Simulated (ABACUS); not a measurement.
# A series of single points on DyAs

System: DyAs (Fm-3m, 2 atoms in the cell).
Method: Kohn-Sham DFT of a periodic cell, PBE, PseudoDojo NC SR 0.4.1 PBE standard, lanthanides 3+ (f in core), spin-polarised (ABACUS 3.10.1).

The 7 runs differ only in the geometry, by an even scaling of the cell at fixed fractional positions. The structure derives from an entry of the Crystallography Open Database.

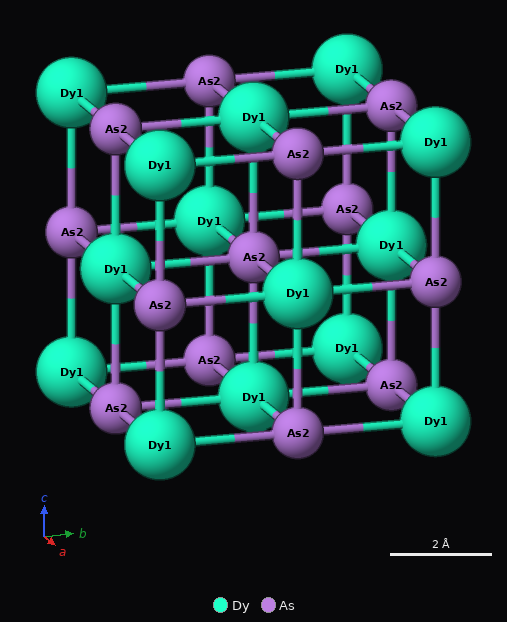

Figure 1. The structure of run 4 (ball-and-stick view of the cell 4 times as large as that of the calculation, set on its symmetry axes, seen slightly off an axis; atoms are numbered from 1 in the order of the input).

### Input of run 4
```
INPUT_PARAMETERS
suffix              DyAs
calculation         scf
basis_type          pw
pseudo_dir          ./
symmetry            1
dft_functional      pbe
ecutwfc             84
pseudo_rcut         10
nspin               2
nbands              17
ks_solver           dav
smearing_method     fd
smearing_sigma      0.00367493
scf_thr             1e-08
scf_nmax            100
mixing_type         broyden
mixing_beta         0.4
cal_force           1
cal_stress          1
kpar                4
```

### File STRU of run 4
```
ATOMIC_SPECIES
Dy 162.5000 Dy.upf
As 74.9216 As.upf

LATTICE_CONSTANT
1.8897261246

LATTICE_VECTORS
0.0000000000 2.8900000000 2.8900000000
2.8900000000 0.0000000000 2.8900000000
2.8900000000 2.8900000000 0.0000000000

ATOMIC_POSITIONS
Direct

Dy
0.0
1
0.0000000000 0.0000000000 0.0000000000 1 1 1 mag 0

As
0.0
1
0.5000000000 0.5000000000 0.5000000000 1 1 1 mag 0
```

### File KPT of run 4
```
K_POINTS
0
Gamma
8 8 8 0 0 0
```

Command:
```bash
OMP_NUM_THREADS=1 mpirun -np 4 abacus > log
```

Run 6 differs from it as follows:
```diff
-0.0000000000 2.8900000000 2.8900000000
-2.8900000000 0.0000000000 2.8900000000
-2.8900000000 2.8900000000 0.0000000000
+0.0000000000 2.9280306770 2.9280306770
+2.9280306770 0.0000000000 2.9280306770
+2.9280306770 2.9280306770 0.0000000000
```

### Results, with one run withheld

| run | volume per atom (Å³) | free energy per atom, from the lowest run given (meV) | pressure (GPa) |
| --- | --- | --- | --- |
| 1 | 22.689 | 39.29 | 7.22 |
| 2 | 23.172 | 20.81 | 5.08 |
| 3 | 23.655 | 8.48 | 3.14 |
| 4 | 24.138 | 1.71 | 1.38 |
| 5 | 24.620 | 0.00 | −0.21 |
| 6 | 25.103 | ? | ? |
| 7 | 25.586 | 9.83 | −2.95 |

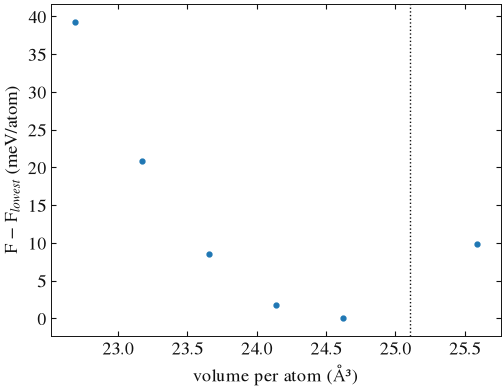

Figure 2. Free energy per atom of the runs given; the dotted line marks run 6.

Fit the runs given and predict run 6.

A cubic polynomial in V^(−2/3) (the Birch–Murnaghan form), fitted to the 6 runs given, misses them by at most 0.01 meV per atom. With x = V^(−2/3) − 0.12037 Å⁻², it reads F = 3.7792 + 3834.6 x + 9.6057e+05 x² − 34744 x³ (meV per atom). At run 6 it gives 2.84 meV per atom, and the run itself gives 2.85. The slope of the fit gives a pressure −dF/dV of −1.65 GPa there, and the run prints −1.65 GPa. The fit has its minimum at 24.554 Å³ per atom, where V d²F/dV² gives 78.1 GPa: the bulk modulus at this level, since symmetry fixes the shape and the positions.

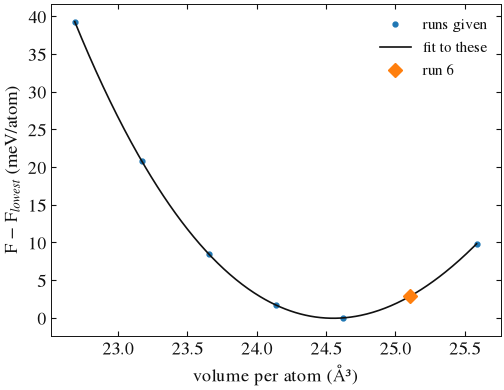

Figure 3. The fit and the withheld run.

### Some lines of the output (run 6)
```
[...]
 E_Fermi        0.7745221726         10.5379147753
 E_Fermi        0.7737925519         10.5279877760
 E_Fermi        0.7765724263         10.5658099071
 E_Fermi        0.7764540698         10.5641995850
 E_Fermi        0.7768758460         10.5699381443
 E_Fermi        0.7771816959         10.5740994459
 E_Fermi        0.7770678184         10.5725500632
 E_Fermi        0.7770489806         10.5722937609
 E_KS(sigma->0) -299.1777521223      -4070.5221436949
 E_Fermi        0.7770583651         10.5724214438
 final etot is -4070.5232437 eV
 EFERMI = 10.572421444 eV
 TOTAL-PRESSURE: -16.527762 KBAR
 !FINAL_ETOT_IS -4070.5232437180256966 eV
```

Notes: Points of doubt noted for this run: f electrons in core.

Timing: 7 timed runs behind this (PBE equation of state; inputs of 2 atoms) needed 29 to 30 s of wall time each (median 30 s), on 4 MPI ranks of Intel Xeon Platinum 8259CL (Skylake/Cascade Lake). The hosts were shared, so the times are rough.
